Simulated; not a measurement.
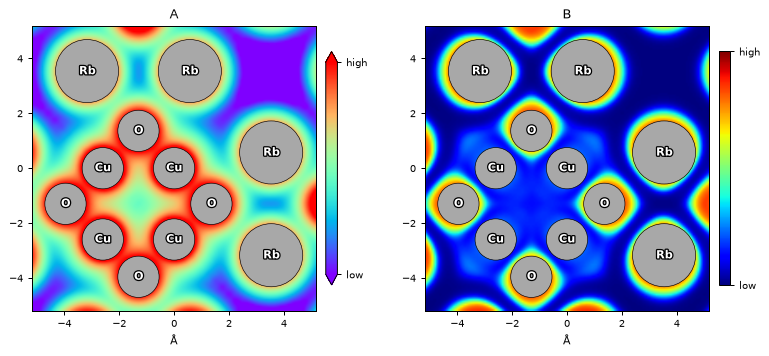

RbCuO: 2 fields on the (001) plane of the conventional cell, with unlabelled colour scales. Grey discs cover the atomic cores.

Space group I4/mmm; Hubbard U of 6.87 eV on Cu d only; the program warned that no starting moments were given; spin-polarised, but the moments vanished.

All numbers below come from DFT, PAW plane waves, PBE+U.

```
Cu Rb O
1.0
     9.67533    0.00000    0.00000
     0.00000    9.67533    0.00000
     0.00000    0.00000    5.86674
Cu Rb O
8 8 8
Direct
  0.13425 0.13425 0.00000
  0.63425 0.63425 0.50000
  0.86575 0.13425 0.00000
  0.36575 0.63425 0.50000
  0.36575 0.36575 0.50000
  0.86575 0.86575 0.00000
  0.13425 0.86575 0.00000
  0.63425 0.36575 0.50000
  0.50000 0.19356 0.00000
  0.00000 0.69356 0.50000
  0.30644 0.00000 0.50000
  0.80644 0.50000 0.00000
  0.00000 0.30644 0.50000
  0.50000 0.80644 0.00000
  0.19356 0.50000 0.00000
  0.69356 0.00000 0.50000
  0.27481 0.00000 0.00000
  0.77481 0.50000 0.50000
  0.00000 0.27481 0.00000
  0.50000 0.77481 0.50000
  0.72519 0.00000 0.00000
  0.22519 0.50000 0.50000
  0.00000 0.72519 0.00000
  0.50000 0.22519 0.50000
```

The panels show electron localisation function and valence pseudo-density in some order. Assign them.

Answer. Panel A: valence pseudo-density. Panel B: electron localisation function. From the grid: Cu–O (1.88 Å): the density is about 0.78 e/Å³ at the midpoint; the ELF peaks at about 0.80 in the valence shell of O, 0.6 Å from its nucleus, and is about 0.25 at the midpoint (no localised pair shows between them). Rb–O (2.87 Å): the density is about 0.12 e/Å³ at the midpoint; the ELF is about 0.05 at the midpoint (a largely ionic contact).

Cost: the run behind this (12 atoms in its input) needed 3 min of wall time on 2 threads of Arm Neoverse V1, with a peak memory of 0.97 GiB. The command was `dft run input.yaml --threads 2 --pin off --max-ram 4096MiB --backend cpu --events-out ev --progress --plain --runs-dir out`. The host was shared, and the program was a development build.
